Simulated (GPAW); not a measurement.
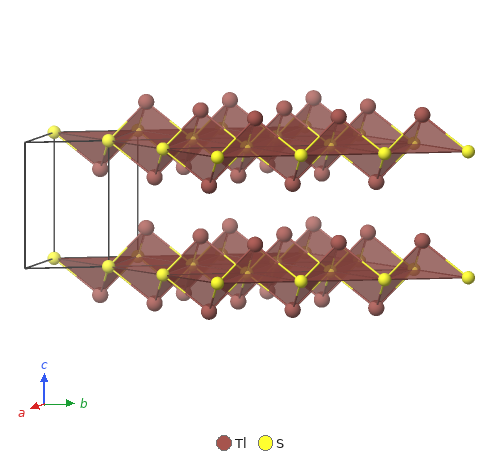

Polyhedra are drawn about Tl (bonds: S–Tl below 3.2 Å); other atoms are plain spheres.

The compound is Tl₂S (space group P-3m1, No. 164), taken as an entry of the Crystallography Open Database, as set up for an electronic-structure calculation.

Q: What figure surrounds each Tl atom, and what does it share with the other drawn polyhedra?

A: Tl: TlS3 trigonal pyramid, sharing corners with nine neighbours and edges with three neighbours.

Q: How do these polyhedra hang together as a whole?

A: They form layers of corner- and edge-sharing trigonal pyramids parallel to (001).

Q: How far apart are the centres of linked polyhedra?

A: Centre to centre across a shared corner: 4.05 to 5.74 Å; across a shared edge: 4.06 Å.

A run of the PBE single point behind this (3 atoms in its input) needed 50 s of wall time on one thread of Arm Neoverse V2. The host was shared, so the time is rough.
